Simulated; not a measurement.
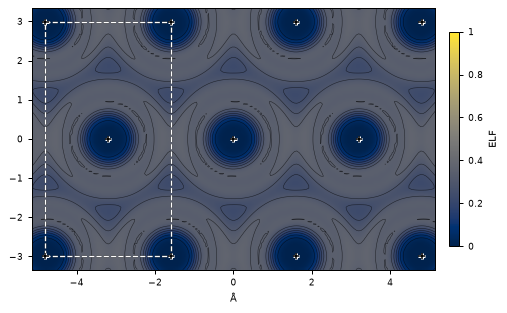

The ELF on a plane through atoms (crosses mark nuclei in the plane).

All numbers below come from an electronic-structure code, DFT LDA, scalar-relativistic, plane waves, PAW.

Candidates:
A. ScAl, a = 3.31 Å, b = 3.31 Å, c = 3.31 Å, α = 90.00°, β = 90.00°, γ = 90.00°. Space group Pm-3m; a structure from a database of computed crystals, not necessarily the ambient phase.
B. Sn, a = 3.20 Å, b = 3.20 Å, c = 5.05 Å, α = 90.00°, β = 90.00°, γ = 90.00°. Space group I4/mmm.
C. InSe, a = 4.00 Å, b = 4.00 Å, c = 24.95 Å, α = 90.00°, β = 90.00°, γ = 120.00°. Space group R3m.

Q: Which candidate gave the map?

A: Candidate B: Sn on the (101̄) plane of the conventional cell, which holds Sn. Sn–Sn (3.20 Å): the ELF is about 0.35 at the midpoint. Sn–Sn (3.39 Å): the ELF is about 0.30 at the midpoint (no shared electron pair shows on this line).

Cost: 3 timed runs behind this took 7.9 to 81 s of wall time each, on 1 to 2 threads of various Arm Neoverse and Intel Xeon processors. The hosts were shared, so the times are rough. The program was a development build.
